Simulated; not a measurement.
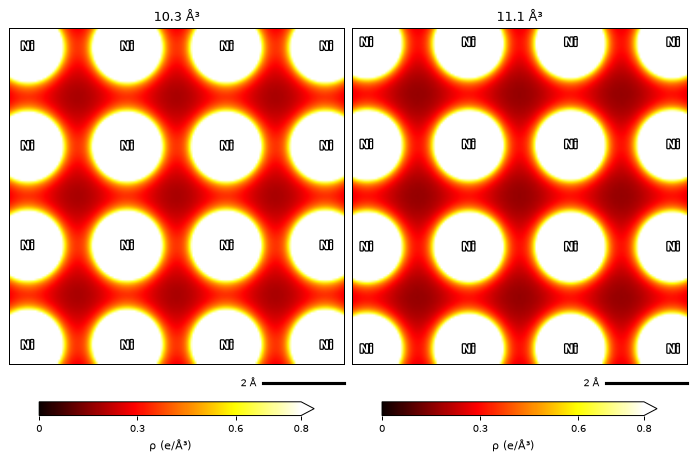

Ni. The valence electron density of cells scaled evenly to different volumes (given per atom above each panel), on the (110) plane of each (indices in the axes of the cell below), at one length scale and on one colour scale.

A structure from a database of computed crystals, not necessarily the ambient phase; spin-polarised.

Method: Kohn-Sham DFT of a periodic cell, PBE, built-in PAW.

In a PAW calculation such maps are meaningful between the atoms, not at the nuclei.

The largest cell:

```xyz
1
Lattice="0.0000 1.7717 1.7717 1.7717 0.0000 1.7717 1.7717 1.7717 0.0000" Properties=species:S:1:pos:R:3 pbc="T T T"
Ni    0.0000    0.0000    0.0000
```

| volume (Å³/atom) | Ni–Ni contact in the plane (Å) | ρ at its midpoint (e/Å³) | pressure (GPa) | largest moment (μB) | 
| --- | --- | --- | --- | --- |
| 10.28 | 2.441 | 0.353 | 13.2 | 0.66 | 
| 10.91 | 2.490 | ? | ? | ? | 
| 11.12 | 2.505 | 0.311 | −4.1 | 0.67 | 

### Estimate the missing row, and compare with the calculation.

Over the known rows ln ρ falls by 1.98 per Å of Ni–Ni distance (the line through the two), which gives 0.320 e/Å³ at 2.490 Å; the calculation gives 0.320 e/Å³. For the pressure, a straight line in volume between the neighbouring rows gives 0.2 GPa; the calculation gives −0.5, lower because pressure rises ever faster on compression. For the largest moment, a straight line in volume between the neighbouring rows gives 0.67 μB; the calculation gives 0.67.

Run times: 3 timed runs behind this (PBE single point) took 1.9 to 2.1 s of wall time each, on 2 threads of Arm Neoverse V2. Launch command: `dft run input.yaml --threads 2 --pin off --max-ram 5632MiB --backend cpu --events-out ev --progress --plain --runs-dir out`. The hosts were shared, so the times are rough. The program was a development build.
